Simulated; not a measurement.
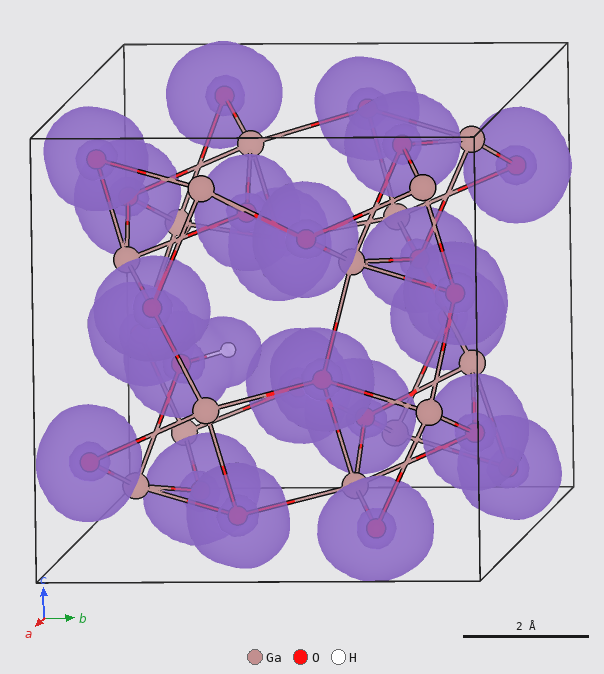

*Ga₁₅HO₂₄ (cell charge −1, with a compensating background) (cell with a defect). Isosurface of the ELF at 0.65 (purple), seen slightly off an axis. Core shells and regions of very low density are left out. Sticks mark near contacts.*

Spin-polarised.

All numbers below come from DFT PBE, scalar-relativistic, plane waves, PAW.

In a PAW calculation such maps are meaningful between the atoms, not at the nuclei.

Describe the localisation domains.

The ELF exceeds this value in 23 regions wrapped around O (the valence shell of each) and one joined region spread over several atoms (H, O), in which their bonds and any lone pairs are merged, counted in one cell of 40 atoms. Any copies at cell faces, edges or corners count once.

Values along some short contacts:
O–H (0.98 Å): the ELF climbs to about 1 towards the hydrogen, as it does in any bond to H (a covalent bond by its length). Ga–O (1.87 Å): the ELF peaks at about 0.80 in the valence shell of O, 0.6 Å from its nucleus, and is about 0.40 at the midpoint.

Run time: a run of the PBE relaxation behind this (40 atoms in its input) took 4.8 min on 8 threads of Arm Neoverse V1, with a peak memory of 3.1 GiB. The command was `dft run input.yaml --threads 8 --pin off --max-ram 22528MiB --backend cpu --events-out ev --progress --plain --runs-dir out`. The host was shared with other jobs. The program was a development build.
